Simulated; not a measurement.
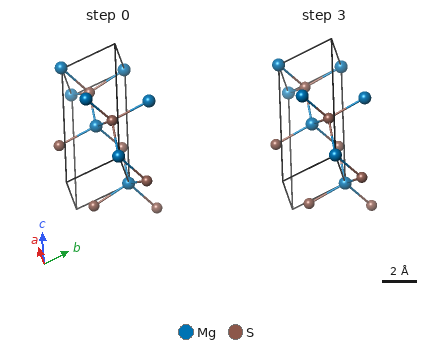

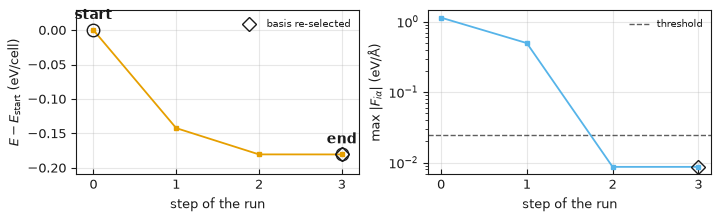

First and last geometry of a relaxation of crystalline MgS (set up in P1) (coarse preliminary run), with the history of the run. The picture is a ball-and-stick view of the cell of the calculation, reduced to other axes, seen from a free direction. Lengths and directions refer to the drawn axes.

Level of theory: DFT PBE, scalar-relativistic, plane waves, PAW.

Input
```yaml
crystal:
  lattice:
    - [0.0001650844, 2.8809479347, 2.770713823]
    - [2.8653522, 2.8802838084, 0.0008292107]
    - [-2.8247410728, 5.7191272788, -2.7281103169]
  atoms:
    - { symbol: Mg, position: [-0.0090470646, 0.0127846564, 1.0080946133] }
    - { symbol: Mg, position: [0.5009676049, 0.4882420321, 0.5056429869] }
    - { symbol: S, position: [0.3903928417, 0.3675414125, 0.8564236138] }
    - { symbol: S, position: [0.867686618, 0.881431899, 0.379838786] }
basis:
  ecutwfc: 420
kpoints:
  mp_grid: { grid: [6, 6, 6] }
hamiltonian:
  xc: pbe
scf:
  occupations: { method: gaussian, width: 0.1 }
  lower_state_search: "off"
output:
  forces: true
  stress: true
  eigenvalues: true
relax:
  adjacent_minimum: "off"
  f_tol: 0.025
  max_steps: 60
  cell: { stress_tol: 0.25 }
```

Run as
```bash
dft run input.yaml --threads 1 --pin off --max-ram 2560MiB --backend cpu --events-out ev --progress --plain --runs-dir out
```

Q: What do the curves and the structures tell?

A: It converged. The atom that moves furthest relative to the cell is S3 (0.13 Å along [1 −1 2]). Largest moves by element: S 0.13 Å, Mg 0.07 Å. Cell: a 3.985 → 4.024 Å (+1.0 %), b 3.997 → 4.023 Å (+0.6 %), c 6.802 → 6.967 Å (+2.4 %), α 75.0° → 73.7°, β 74.7° → 73.6°, γ 61.2° → 60.3°. Volume +2.4 %. Some distances before and after: Mg2–S3 2.276 → 2.468 Å, Mg1–S3 2.609 → 2.470 Å, Mg2–S4 2.398 → 2.468 Å, Mg1–S4 2.411 → 2.468 Å. Bond angles that change, for instance: S3–Mg1–S3 103.1° → 109.1°, Mg1–S3–Mg1 103.1° → 109.1°, Mg1–S3–Mg2 115.9° → 110.0°. Within 0.06 Å the space group is P1 at the start and I-4m2 at the end; at a tighter tolerance it can be lower. After 2 accepted moves (3 points after the start) the energy has fallen by 0.181 eV per cell of the calculation. Largest force component: 1.1 eV/Å at the start, 0.0087 eV/Å at the end. Pressure: 1.92 GPa at the start and −0.08 GPa at the end. At 1 point the geometry stayed and the basis and grid were re-selected for the new cell (energy shift of 0.1 meV per cell of the calculation at most each time). Cost: 38 s on 1 thread of Intel(R) Xeon(R) 6975P-C (Granite Rapids), with other jobs on the host, peak memory 0.54 GiB.

| step | E − E(0), meV/atom | largest force component, eV/Å | pressure, GPa | volume, Å³/atom | note |
| --- | --- | --- | --- | --- | --- |
| 0 | 0.00 | 1.1406 | 1.92 | 22.615 |  |
| 1 | -35.60 | 0.4964 | 0.85 | 22.835 |  |
| 2 | -45.14 | 0.0087 | -0.08 | 23.152 |  |
| 3 | -45.15 | 0.0087 | -0.08 | 23.152 | same geometry, new basis |
